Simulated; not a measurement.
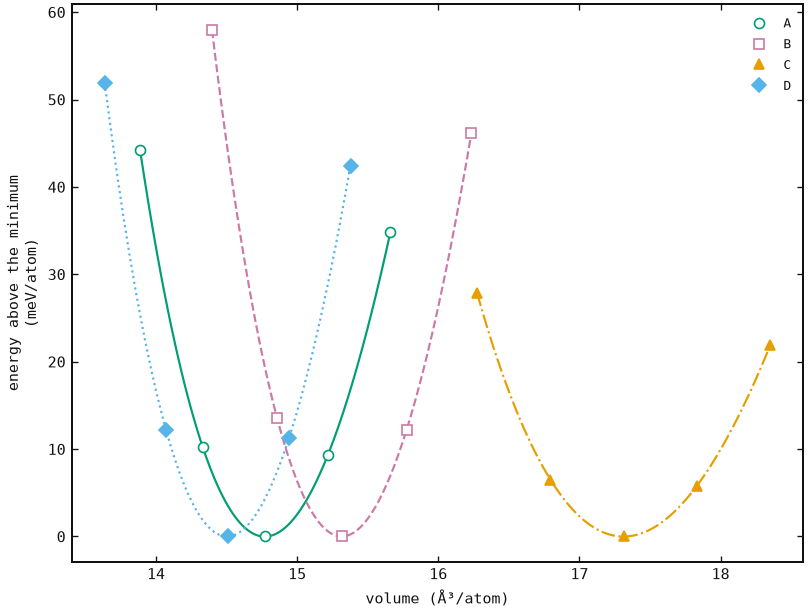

Plotted: energy above the minimum against volume, with one curve for each compound, for HfIr₃, MgAu₃, NbRu₃ and ZnPt₃ (all in space group Pm-3m (No. 221)). The labels are replaced by letters.

Computed with an electronic-structure code: third-order Birch-Murnaghan fit to density functional energies at scaled volumes of the given relaxed cell, shape and atoms relaxed at each volume (as far as symmetry leaves them free); energies count from the fitted minimum; plane waves with PAW datasets, Γ-centred k mesh. Level: r2SCAN, no spin polarisation.

wave cutoff 500 eV; occupations Gaussian; smearing width 0.1 eV.

> Which letter stands for which compound?

A: ZnPt3; B: HfIr3; C: MgAu3; D: NbRu3.

Cost: 20 of the runs behind this (inputs of 4 atoms) took 16 s to 2.6 min of wall time each (median 22 s), on one thread of Arm Neoverse V1 or Arm Neoverse V2. The hosts were shared, and the program was a development build.
